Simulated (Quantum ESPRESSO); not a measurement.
Projected density-of-states run of TiS₂ (part 1 of 2)

System: TiS₂ (3 atoms in the cell).
Method: Kohn-Sham DFT of a periodic cell, LDA, DFT+U, PseudoDojo 0.4.1 SR LDA stringent, spin-polarised (Quantum ESPRESSO 7.5).

The structure derives from an entry of the Crystallography Open Database.

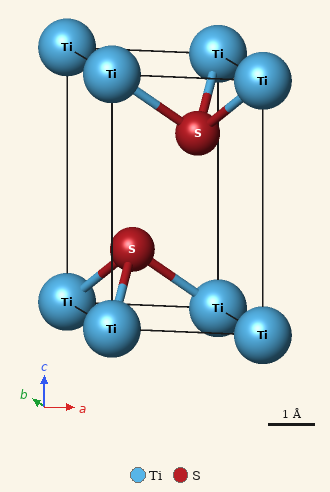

Fig. 1: The structure as given in the input (ball-and-stick view of the cell of the calculation, seen slightly off an axis). Near neighbours in the crystal (not all of them lie inside the picture): Ti has 6 S at 2.43 Å; S has 3 Ti at 2.43 Å.

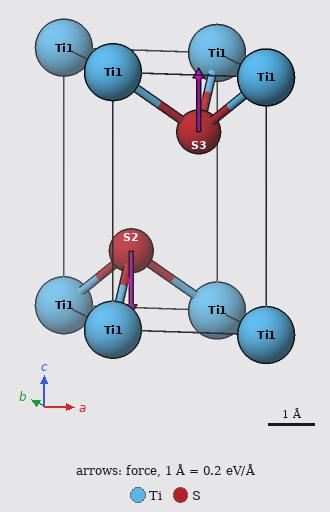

Fig. 2: Forces on the atoms as pink arrows (ball-and-stick view of the cell of the calculation, seen slightly off an axis; atoms are numbered from 1 in the order of the input). The largest act on S2, S3 (0.29 eV/Å). The geometry is not a stationary point of this energy.

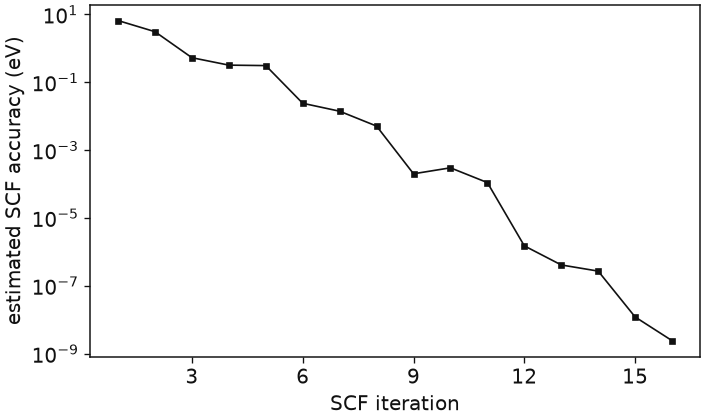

Fig. 3: Convergence of the self-consistent field: estimated SCF accuracy against the iteration. The field takes 16 iterations in all.

The input and output of the run follow.

## Input file
```
&CONTROL
  calculation = 'scf'
  prefix = 'pwscf'
  outdir = './tmp'
  pseudo_dir = './pseudo'
  tprnfor = .true.
  tstress = .true.
  disk_io = 'low'
/
&SYSTEM
  space_group = 164
  A = 3.412
  C = 5.695
  nat = 2
  ntyp = 2
  ecutwfc = 84
  nbnd = 22
  occupations = 'smearing'
  smearing = 'fd'
  degauss = 0.00367493
  nspin = 2
  starting_magnetization(1) = 0.0833
  starting_magnetization(2) = 0
  tot_magnetization = 0
/
&ELECTRONS
  conv_thr = 6d-10
  electron_maxstep = 120
  mixing_beta = 0.3
/
ATOMIC_SPECIES
Ti    47.8670 Ti.upf
S     32.0600 S.upf
ATOMIC_POSITIONS crystal_sg
Ti     0.0000000000    0.0000000000    0.0000000000
S      0.6666666667    0.3333333333    0.7500000000
K_POINTS automatic
6 6 4 0 0 0
HUBBARD {ortho-atomic}
U Ti-3d 4.5
```

## File nscf.in
```
&CONTROL
  calculation = 'nscf'
  prefix = 'pwscf'
  outdir = './tmp'
  pseudo_dir = './pseudo'
  disk_io = 'low'
/
&SYSTEM
  space_group = 164
  A = 3.412
  C = 5.695
  nat = 2
  ntyp = 2
  ecutwfc = 84
  nbnd = 22
  occupations = 'tetrahedra_opt'
  nspin = 2
  starting_magnetization(1) = 0.0833
  starting_magnetization(2) = 0
/
&ELECTRONS
  conv_thr = 1d-08
  electron_maxstep = 120
  mixing_beta = 0.3
/
ATOMIC_SPECIES
Ti    47.8670 Ti.upf
S     32.0600 S.upf
ATOMIC_POSITIONS crystal_sg
Ti     0.0000000000    0.0000000000    0.0000000000
S      0.6666666667    0.3333333333    0.7500000000
K_POINTS automatic
9 9 6 0 0 0
HUBBARD {ortho-atomic}
U Ti-3d 4.5
```

## File projwfc.in
```
&PROJWFC
  prefix = 'pwscf'
  outdir = './tmp'
  filpdos = 'p'
  Emin = -15
  Emax = 10
  DeltaE = 0.05
/
```

Launch command:
```bash
OMP_NUM_THREADS=1 pw.x -in pw.in > pw.out
OMP_NUM_THREADS=1 pw.x -in nscf.in > nscf.out
OMP_NUM_THREADS=1 projwfc.x -in projwfc.in > projwfc.out
```

## Log
```
This program is part of the open-source Quantum ESPRESSO suite
     for quantum simulation of materials; please cite
         "P. Giannozzi et al., J. Phys.:Condens. Matter 21 395502 (2009);
         "P. Giannozzi et al., J. Phys.:Condens. Matter 29 465901 (2017);
         "P. Giannozzi et al., J. Chem. Phys. 152 154105 (2020);
          URL
     in publications or presentations arising from this work. More details at

     G-vector sticks info
     --------------------
     sticks:   dense  smooth     PW     G-vecs:    dense   smooth      PW
     Sum         955     955    283                40293    40293    6303

     Using Slab Decomposition

     bravais-lattice index     =            4
     lattice parameter (alat)  =       6.4477  a.u.
     unit-cell volume          =     387.4708 (a.u.)^3
     number of atoms/cell      =            3
     number of atomic types    =            2
     number of electrons       =        24.00 (up:  12.00, down:  12.00)
     number of Kohn-Sham states=           22
     kinetic-energy cutoff     =      84.0000  Ry
     charge density cutoff     =     336.0000  Ry
     scf convergence threshold =      6.0E-10
     mixing beta               =       0.3000
     number of iterations used =            8  plain     mixing
     Exchange-correlation= SLA  PW   NOGX NOGC
                           (   1   4   0   0   0   0   0)
     Hubbard projectors: ortho-atomic
     Hubbard parameters of DFT+U (Dudarev formulation) in eV:
     U(Ti-3d) =  4.5000

     Internal variables: lda_plus_u =T, lda_plus_u_kind = 0

     Internal variables: orbital_resolved =F, hub_pot_fix =F, apply_U = F

     celldm(1)=   6.447746  celldm(2)=   0.000000  celldm(3)=   1.669109
     celldm(4)=   0.000000  celldm(5)=   0.000000  celldm(6)=   0.000000

     crystal axes: (cart. coord. in units of alat)
               a(1) = (   1.000000   0.000000   0.000000 )
               a(2) = (  -0.500000   0.866025   0.000000 )
               a(3) = (   0.000000   0.000000   1.669109 )

     reciprocal axes: (cart. coord. in units 2 pi/alat)
               b(1) = (  1.000000  0.577350 -0.000000 )
               b(2) = (  0.000000  1.154701  0.000000 )
               b(3) = (  0.000000 -0.000000  0.599122 )

     PseudoPot. # 1 for Ti read from file:
     Ti.upf
     Pseudo is Norm-conserving + core correction, Zval = 12.0
     Generated using ONCVPSP code by D. R. Hamann
     Using radial grid of 1568 points,  6 beta functions with:
                l(1) =   0
                l(2) =   0
                l(3) =   1
                l(4) =   1
                l(5) =   2
                l(6) =   2

     PseudoPot. # 2 for S  read from file:
     S.upf
     Pseudo is Norm-conserving + core correction, Zval =  6.0
     Generated using ONCVPSP code by D. R. Hamann
     Using radial grid of 1132 points,  6 beta functions with:
                l(1) =   0
                l(2) =   0
                l(3) =   1
                l(4) =   1
                l(5) =   2
                l(6) =   2

     atomic species   valence    mass     pseudopotential
     Ti               12.00    47.86700     Ti( 1.00)
     S                 6.00    32.06000     S ( 1.00)

     Starting magnetic structure
     atomic species   magnetization
     Ti              0.083
     S               0.000

     12 Sym. Ops., with inversion, found

   Cartesian axes

     site n.     atom                  positions (alat units)
         1        Ti     tau(   1) = (   0.0000000   0.0000000   0.0000000  )
         2        S      tau(   2) = (   0.0000000   0.5773503   0.4172773  )
         3        S      tau(   3) = (   0.5000000   0.2886751   1.2518318  )

     number of k points=    24  Fermi-Dirac smearing, width (Ry)=  0.0037
                       cart. coord. in units 2pi/alat
        k(    1) = (   0.0000000   0.0000000   0.0000000), wk =   0.0069444
        k(    2) = (   0.0000000   0.0000000   0.1497805), wk =   0.0138889
        k(    3) = (   0.0000000   0.0000000  -0.2995610), wk =   0.0069444
        k(    4) = (   0.0000000   0.1924501   0.0000000), wk =   0.0416667
        k(    5) = (   0.0000000   0.1924501   0.1497805), wk =   0.0416667
        k(    6) = (   0.0000000   0.1924501  -0.2995610), wk =   0.0416667
        k(    7) = (   0.0000000   0.3849002   0.0000000), wk =   0.0416667
        k(    8) = (   0.0000000   0.3849002   0.1497805), wk =   0.0416667
        k(    9) = (   0.0000000   0.3849002  -0.2995610), wk =   0.0416667
        k(   10) = (   0.0000000  -0.5773503   0.0000000), wk =   0.0208333
        k(   11) = (   0.0000000  -0.5773503   0.1497805), wk =   0.0416667
        k(   12) = (   0.0000000  -0.5773503  -0.2995610), wk =   0.0208333
        k(   13) = (   0.1666667   0.2886751   0.0000000), wk =   0.0416667
        k(   14) = (   0.1666667   0.2886751   0.1497805), wk =   0.0833333
        k(   15) = (   0.1666667   0.2886751  -0.2995610), wk =   0.0416667
        k(   16) = (   0.1666667   0.4811252   0.0000000), wk =   0.0833333
        k(   17) = (   0.1666667   0.4811252   0.1497805), wk =   0.0833333
        k(   18) = (   0.1666667   0.4811252  -0.2995610), wk =   0.0833333
        k(   19) = (   0.3333333   0.5773503   0.0000000), wk =   0.0138889
        k(   20) = (   0.3333333   0.5773503   0.1497805), wk =   0.0277778
        k(   21) = (   0.3333333   0.5773503  -0.2995610), wk =   0.0138889
        k(   22) = (   0.0000000   0.1924501  -0.1497805), wk =   0.0416667
        k(   23) = (   0.0000000   0.3849002  -0.1497805), wk =   0.0416667
        k(   24) = (  -0.1666667   0.4811252  -0.1497805), wk =   0.0833333

     Dense  grid:    40293 G-vectors     FFT dimensions: (  40,  40,  64)

     Generating pointlists ...
     new r_m :   0.2938 (alat units)  1.8947 (a.u.) for type    1
     new r_m :   0.2938 (alat units)  1.8947 (a.u.) for type    2

     Initial potential from superposition of free atoms

     starting charge      23.9986, renormalised to      24.0000

     STARTING HUBBARD OCCUPATIONS:

     =================== HUBBARD OCCUPATIONS ===================
     ------------------------ ATOM    1 ------------------------
     Tr[ns(  1)] (up, down, total) =   2.00000  0.00000  2.00000
     Atomic magnetic moment for atom   1 =   2.00000
     SPIN  1
     eigenvalues:
       0.400  0.400  0.400  0.400  0.400
     eigenvectors (columns):
       1.000  0.000  0.000  0.000  0.000
       0.000  1.000  0.000  0.000  0.000
       0.000  0.000  1.000  0.000  0.000
       0.000  0.000  0.000  1.000  0.000
       0.000  0.000  0.000  0.000  1.000
     occupation matrix ns (before diag.):
       0.400  0.000  0.000  0.000  0.000
       0.000  0.400  0.000  0.000  0.000
       0.000  0.000  0.400  0.000  0.000
       0.000  0.000  0.000  0.400  0.000
       0.000  0.000  0.000  0.000  0.400
     SPIN  2
     eigenvalues:
       0.000  0.000  0.000  0.000  0.000
     eigenvectors (columns):
       1.000  0.000  0.000  0.000  0.000
       0.000  1.000  0.000  0.000  0.000
       0.000  0.000  1.000  0.000  0.000
       0.000  0.000  0.000  1.000  0.000
       0.000  0.000  0.000  0.000  1.000
     occupation matrix ns (before diag.):
       0.000  0.000  0.000  0.000  0.000
       0.000  0.000  0.000  0.000  0.000
       0.000  0.000  0.000  0.000  0.000
       0.000  0.000  0.000  0.000  0.000
       0.000  0.000  0.000  0.000  0.000

     Number of occupied Hubbard levels =    2.0000

     Atomic wfc used for Hubbard projectors are orthogonalized

     Starting wfcs are   18 randomized atomic wfcs +    4 random wfcs

     Self-consistent Calculation

     iteration #  1     ecut=    84.00 Ry     beta= 0.30
     Davidson diagonalization with overlap
     ethr =  1.00E-02,  avg # of iterations =  5.8

     =================== HUBBARD OCCUPATIONS ===================
     ------------------------ ATOM    1 ------------------------
     Tr[ns(  1)] (up, down, total) =   1.05197  0.64428  1.69625
     Atomic magnetic moment for atom   1 =   0.40770
     SPIN  1
     eigenvalues:
       0.136  0.147  0.147  0.311  0.311
     eigenvectors (columns):
       1.000  0.000  0.000  0.000 -0.000
      -0.000  0.491  0.326  0.395  0.705
       0.000 -0.326  0.491 -0.705  0.395
       0.000  0.447 -0.673 -0.515  0.288
       0.000 -0.673 -0.447  0.288  0.515
     occupation matrix ns (before diag.):
       0.136 -0.000 -0.000 -0.000 -0.000
      -0.000  0.254 -0.000  0.000  0.078
      -0.000 -0.000  0.254  0.078 -0.000
      -0.000  0.000  0.078  0.204  0.000
      -0.000  0.078 -0.000  0.000  0.204
     SPIN  2
     eigenvalues:
       0.074  0.078  0.078  0.207  0.207
     eigenvectors (columns):
       1.000  0.000  0.000  0.000 -0.000
      -0.000  0.480  0.348  0.393  0.703
       0.000 -0.348  0.480 -0.703  0.393
      -0.000  0.473 -0.652 -0.517  0.289
       0.000 -0.652 -0.473  0.289  0.517
     occupation matrix ns (before diag.):
       0.074 -0.000 -0.000 -0.000 -0.000
      -0.000  0.162 -0.000  0.000  0.061
      -0.000 -0.000  0.162  0.061 -0.000
      -0.000  0.000  0.061  0.123  0.000
      -0.000  0.061 -0.000  0.000  0.123

     Number of occupied Hubbard levels =    1.6963

     total energy              =    -162.80739581 Ry
     estimated scf accuracy    <       0.48610692 Ry

     total magnetization       =    -0.00 Bohr mag/cell
     absolute magnetization    =     0.67 Bohr mag/cell

     iteration #  2     ecut=    84.00 Ry     beta= 0.30
     Davidson diagonalization with overlap
     ethr =  2.03E-03,  avg # of iterations =  1.3

     total energy              =    -162.87937699 Ry
     estimated scf accuracy    <       0.22925264 Ry

     total magnetization       =    -0.00 Bohr mag/cell
     absolute magnetization    =     0.70 Bohr mag/cell

     iteration #  3     ecut=    84.00 Ry     beta= 0.30
     Davidson diagonalization with overlap
     ethr =  9.55E-04,  avg # of iterations =  1.5

     total energy              =    -162.90768916 Ry
     estimated scf accuracy    <       0.03925347 Ry

     total magnetization       =    -0.00 Bohr mag/cell
     absolute magnetization    =     0.41 Bohr mag/cell

     iteration #  4     ecut=    84.00 Ry     beta= 0.30
     Davidson diagonalization with overlap
     ethr =  1.64E-04,  avg # of iterations =  4.3

     total energy              =    -162.91402652 Ry
     estimated scf accuracy    <       0.02321847 Ry

     total magnetization       =    -0.00 Bohr mag/cell
     absolute magnetization    =     0.42 Bohr mag/cell

     iteration #  5     ecut=    84.00 Ry     beta= 0.30
     Davidson diagonalization with overlap
     ethr =  9.67E-05,  avg # of iterations =  1.9

     total energy              =    -162.91900461 Ry
     estimated scf accuracy    <       0.02299153 Ry

     total magnetization       =    -0.00 Bohr mag/cell
     absolute magnetization    =     0.25 Bohr mag/cell

     iteration #  6     ecut=    84.00 Ry     beta= 0.30
     Davidson diagonalization with overlap
     ethr =  9.58E-05,  avg # of iterations =  1.2

     total energy              =    -162.92094079 Ry
     estimated scf accuracy    <       0.00177192 Ry

     total magnetization       =    -0.00 Bohr mag/cell
     absolute magnetization    =     0.20 Bohr mag/cell

     iteration #  7     ecut=    84.00 Ry     beta= 0.30
     Davidson diagonalization with overlap
     ethr =  7.38E-06,  avg # of iterations =  4.5

     total energy              =    -162.92113040 Ry
     estimated scf accuracy    <       0.00102715 Ry

     total magnetization       =     0.00 Bohr mag/cell
     absolute magnetization    =     0.16 Bohr mag/cell

     iteration #  8     ecut=    84.00 Ry     beta= 0.30
     Davidson diagonalization with overlap
     ethr =  4.28E-06,  avg # of iterations =  1.2

     total energy              =    -162.92120871 Ry
     estimated scf accuracy    <       0.00037250 Ry

     total magnetization       =    -0.00 Bohr mag/cell
     absolute magnetization    =     0.10 Bohr mag/cell

     iteration #  9     ecut=    84.00 Ry     beta= 0.30
     Davidson diagonalization with overlap
     ethr =  1.55E-06,  avg # of iterations =  2.0

     total energy              =    -162.92131151 Ry
     estimated scf accuracy    <       0.00001499 Ry

     total magnetization       =    -0.00 Bohr mag/cell
     absolute magnetization    =     0.03 Bohr mag/cell

     iteration # 10     ecut=    84.00 Ry     beta= 0.30
     Davidson diagonalization with overlap
     ethr =  6.25E-08,  avg # of iterations =  2.6

     total energy              =    -162.92135717 Ry
     estimated scf accuracy    <       0.00002199 Ry

     total magnetization       =    -0.00 Bohr mag/cell
     absolute magnetization    =     0.01 Bohr mag/cell

     iteration # 11     ecut=    84.00 Ry     beta= 0.30
     Davidson diagonalization with overlap
     ethr =  6.25E-08,  avg # of iterations =  1.0

     total energy              =    -162.92135628 Ry
     estimated scf accuracy    <       0.00000845 Ry

     total magnetization       =     0.00 Bohr mag/cell
     absolute magnetization    =     0.01 Bohr mag/cell

     iteration # 12     ecut=    84.00 Ry     beta= 0.30
     Davidson diagonalization with overlap
     ethr =  3.52E-08,  avg # of iterations =  1.2

     total energy              =    -162.92135845 Ry
     estimated scf accuracy    <       0.00000011 Ry

     total magnetization       =     0.00 Bohr mag/cell
     absolute magnetization    =     0.00 Bohr mag/cell

     iteration # 13     ecut=    84.00 Ry     beta= 0.30
     Davidson diagonalization with overlap
     ethr =  4.65E-10,  avg # of iterations =  2.8

     total energy              =    -162.92135849 Ry
     estimated scf accuracy    <       0.00000003 Ry

     total magnetization       =     0.00 Bohr mag/cell
     absolute magnetization    =     0.00 Bohr mag/cell

     iteration # 14     ecut=    84.00 Ry     beta= 0.30
     Davidson diagonalization with overlap
     ethr =  1.35E-10,  avg # of iterations =  1.8

     total energy              =    -162.92135852 Ry
     estimated scf accuracy    <       0.00000002 Ry

     total magnetization       =    -0.00 Bohr mag/cell
     absolute magnetization    =     0.00 Bohr mag/cell

     iteration # 15     ecut=    84.00 Ry     beta= 0.30
     Davidson diagonalization with overlap
     ethr =  6.69E-11,  avg # of iterations =  2.0

     total energy              =    -162.92135852 Ry
     estimated scf accuracy    <          8.8E-10 Ry

     total magnetization       =     0.00 Bohr mag/cell
     absolute magnetization    =     0.00 Bohr mag/cell

     iteration # 16     ecut=    84.00 Ry     beta= 0.30
     Davidson diagonalization with overlap
     ethr =  3.66E-12,  avg # of iterations =  2.0

     Magnetic moment per site  (integrated on atomic sphere of radius R)
     atom   1 (R=0.294)  charge=  9.5488  magn= -0.0000
     atom   2 (R=0.294)  charge=  4.1973  magn=  0.0000
     atom   3 (R=0.294)  charge=  4.1973  magn=  0.0000

     End of self-consistent calculation

     =================== HUBBARD OCCUPATIONS ===================
     ------------------------ ATOM    1 ------------------------
     Tr[ns(  1)] (up, down, total) =   1.24510  1.24511  2.49022
     Atomic magnetic moment for atom   1 =  -0.00001
     SPIN  1
     eigenvalues:
       0.128  0.144  0.144  0.415  0.415
     eigenvectors (columns):
       1.000  0.000  0.000  0.000 -0.000
      -0.000  0.479  0.309  0.366  0.736
       0.000 -0.309  0.479 -0.736  0.366
       0.000  0.445 -0.691 -0.510  0.254
       0.000 -0.691 -0.445  0.254  0.510
     occupation matrix ns (before diag.):
       0.128 -0.000 -0.000 -0.000 -0.000
      -0.000  0.327 -0.000  0.000  0.127
      -0.000 -0.000  0.327  0.127 -0.000
      -0.000  0.000  0.127  0.232  0.000
      -0.000  0.127 -0.000  0.000  0.232
     SPIN  2
     eigenvalues:
       0.128  0.144  0.144  0.415  0.415
     eigenvectors (columns):
       1.000  0.000  0.000  0.000 -0.000
      -0.000  0.479  0.309  0.366  0.736
       0.000 -0.309  0.479 -0.736  0.366
       0.000  0.445 -0.691 -0.510  0.254
       0.000 -0.691 -0.445  0.254  0.510
     occupation matrix ns (before diag.):
       0.128 -0.000 -0.000 -0.000 -0.000
      -0.000  0.327 -0.000  0.000  0.127
      -0.000 -0.000  0.327  0.127 -0.000
      -0.000  0.000  0.127  0.232  0.000
      -0.000  0.127 -0.000  0.000  0.232

     Number of occupied Hubbard levels =    2.4902

 ------ SPIN UP ------------

          k = 0.0000 0.0000 0.0000 (  5071 PWs)   bands (ev):

   -50.3741 -26.8842 -26.8396 -26.8396  -6.0041  -4.2444   2.5126   4.8908
     4.8908   7.7709   7.8494   7.8494   8.7892   8.7892   9.2263  11.0333
    11.0333  13.5205  14.2348  17.0591  17.0591  18.8180
```

Cost: the Quantum ESPRESSO run behind this (3 atoms in its input) took 4.7 min (wall time) on one thread of Arm Neoverse V1. The host was shared with other jobs.
